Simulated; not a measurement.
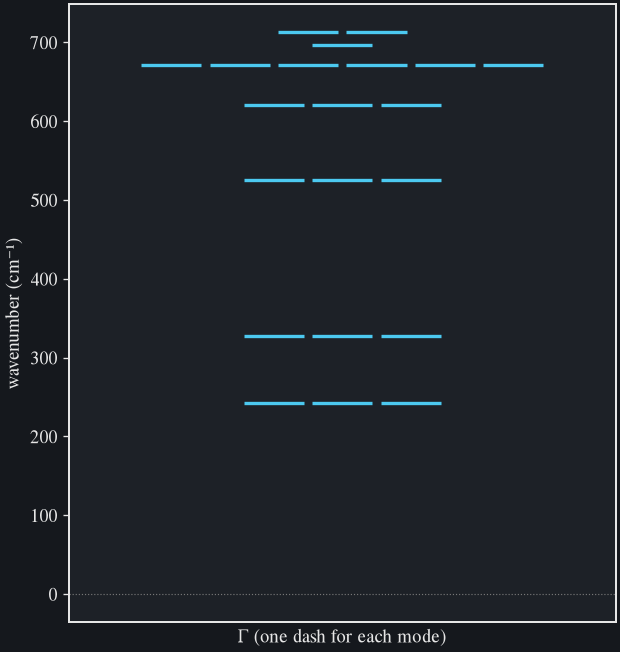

Computed with an electronic-structure code: harmonic phonon frequencies at the zone centre with atoms at rest in the given cell, without the long-range term of polar modes, the three translations left out, imaginary frequencies are negative; plane waves with PAW datasets, Γ-centred k mesh. Level: PBEsol, no spin polarisation.

wave cutoff 420 eV; k mesh 6×6×6; occupations fixed; pressure 3 GPa; phonon method linear response.

Structure:
```
Al Ga N
1.0
     4.38560    0.00000    0.00000
     0.00000    4.38560    0.00000
     0.00000    0.00000    4.38560
Al Ga N
3 1 4
Direct
  0.50000 0.50000 0.00000
  0.50000 0.00000 0.50000
  0.00000 0.50000 0.50000
  0.00000 0.00000 0.00000
  0.74469 0.74469 0.25531
  0.74469 0.25531 0.74469
  0.25531 0.74469 0.74469
  0.25531 0.25531 0.25531
```

Caption: Zone-centre optical phonon frequencies (the three acoustic modes are left out) for Al₃GaN₄, space group P-43m (No. 215).

No frequency is imaginary, so the structure is stable to these displacements (zone-boundary modes weren't tested here). The highest mode lies at 712.7 cm⁻¹ (without the field of polar modes). The optical modes lie at 242.7 (×3), 327.5 (×3), 524.8 (×3), 620.5 (×3), 671.8 (×3), 673.0 (×3), 696.5, 712.7 (×2) cm⁻¹.

Input of the run:
```
crystal:
  lattice:
    - [4.3856040402, 0.0, 0.0]
    - [0.0, 4.3856040402, 0.0]
    - [0.0, 0.0, 4.3856040402]
  atoms:
    - { symbol: Al, position: [0.5, 0.5, 0.0] }
    - { symbol: Al, position: [0.5, 0.0, 0.5] }
    - { symbol: Al, position: [0.0, 0.5, 0.5] }
    - { symbol: Ga, position: [0.0, 0.0, 0.0] }
    - { symbol: "N", position: [0.7446928653, 0.7446928653, 0.2553071347] }
    - { symbol: "N", position: [0.7446928653, 0.2553071347, 0.7446928653] }
    - { symbol: "N", position: [0.2553071347, 0.7446928653, 0.7446928653] }
    - { symbol: "N", position: [0.2553071347, 0.2553071347, 0.2553071347] }
basis:
  ecutwfc: 420
kpoints:
  mp_grid: { grid: [6, 6, 6] }
hamiltonian:
  xc: pbesol
scf:
  occupations: { method: fixed }
output:
  eigenvalues: true
phonons:
  method: dfpt
  dielectric: true
  rigid_motions: translations
  eigenvectors: true
```

Run as:
```bash
dft run input.yaml --threads 2 --pin off --max-ram 6144MiB --backend cpu --events-out ev --progress --plain --runs-dir out
```

Cost: the PBEsol phonon run behind this took 85 s of wall time on 2 threads of Intel Xeon Platinum 8488C (Sapphire Rapids), with a peak memory of 1.4 GiB. The host was shared with other jobs. The program was a development build.
